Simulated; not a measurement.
# RbCuF₃: what the fields show

Input file:

```
crystal:
  lattice:
    - [4.06999474, 0.0, 0.0]
    - [0.0, 4.06999474, 0.0]
    - [0.0, 0.0, 4.06999474]
  atoms:
    - { symbol: Rb, position: [0.5, 0.5, 0.5] }
    - { symbol: Cu, position: [0.0, 0.0, 0.0] }
    - { symbol: F, position: [0.5, 0.0, 0.0] }
    - { symbol: F, position: [0.0, 0.0, 0.5] }
    - { symbol: F, position: [0.0, 0.5, 0.0] }
basis:
  ecutwfc: 420
kpoints:
  mp_grid: { grid: [10, 10, 10] }
hamiltonian:
  xc: pbe
  hubbard: { sites: [{ species: Cu, l: d, u_eff: 4.0 }] }
scf:
  occupations: { method: gaussian, width: 0.05 }
output:
  forces: true
  stress: true
  eigenvalues: true
  write_density: true
  write_potential: true
  elf: true
  volumetric_format: npy
```

Command:

```sh
dft run input.yaml --threads 1 --pin off --max-ram 2560MiB --backend cpu --events-out ev --progress --plain --runs-dir out
```

Below, planes, directions and counts refer to the conventional cell (a = 4.07 Å, b = 4.07 Å, c = 4.07 Å, α = 90.00°, β = 90.00°, γ = 90.00°).

Space group Pm-3m; a cell that goes back to a database of computed crystals (as listed there, or changed since), not necessarily the ambient phase; computed pressure about 5 GPa in this cell; computed without spin polarisation; Hubbard U of 4 eV on Cu d only.

Method: DFT PBE+U, scalar-relativistic, plane waves, PAW.

The density is the valence pseudo-density of a PAW calculation; it isn't the true density close to the nuclei.

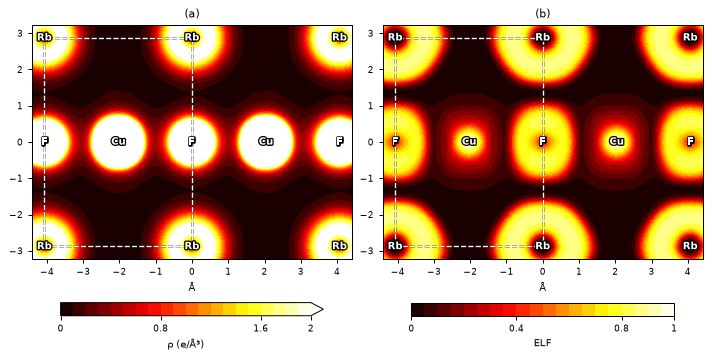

Figure 1. (a) valence pseudo-density; (b) ELF on the (011) plane of the conventional cell.

**What do the fields say about this system?**

Atoms in the plane: Rb, Cu and F.
Cu–F (2.03 Å): ρ at the midpoint is about 0.46 e/Å³; the ELF peaks at about 0.80 in the valence shell of F, 0.6 Å from its nucleus, and is about 0.10 at the midpoint; no shared electron pair shows on this line.
Rb–F (2.88 Å): ρ is about 0.11 e/Å³ halfway; the ELF is about 0.05 at the midpoint; no localised pair shows between them.
Between the atoms the lowest density in this plane is 0.02 e/Å³.
The features right at Rb and Cu lie inside the PAW spheres, where the map follows smoothed inner orbitals and isn't to be read closely.

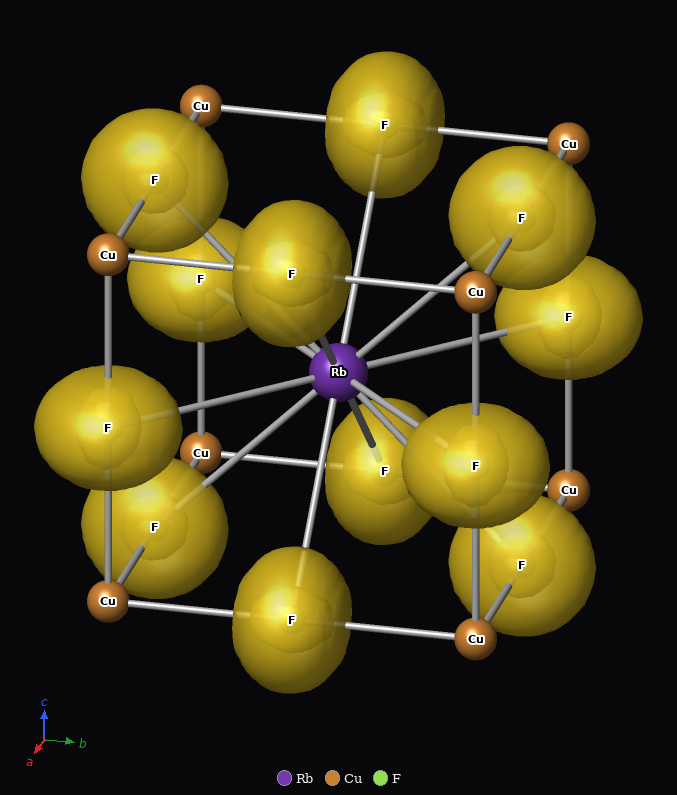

Figure 2. Isosurface of the electron localisation function at 0.75 (yellow), seen at an oblique angle. Only the valence region is drawn (cores and ρ < 0.01 e/Å³ removed). Sticks mark near contacts.

**What do the ELF domains correspond to?**

The ELF exceeds this value in three regions wrapped around F (the valence shell of each), counted in one cell of 5 atoms. Regions shared between cells count once.

**Does the calculation give a band gap?**

It has no gap at the Fermi level in this calculation; for some compounds with open d or f shells that is a failure of the functional, or of the magnetic order tried, and not a property.

The PBE+U single point behind this (5 atoms in its input) took 11 s of wall time on one thread of AMD EPYC 7B13 (Zen 3), with a peak memory of 0.48 GiB. The host was shared, so the time is rough. The program was a development build.
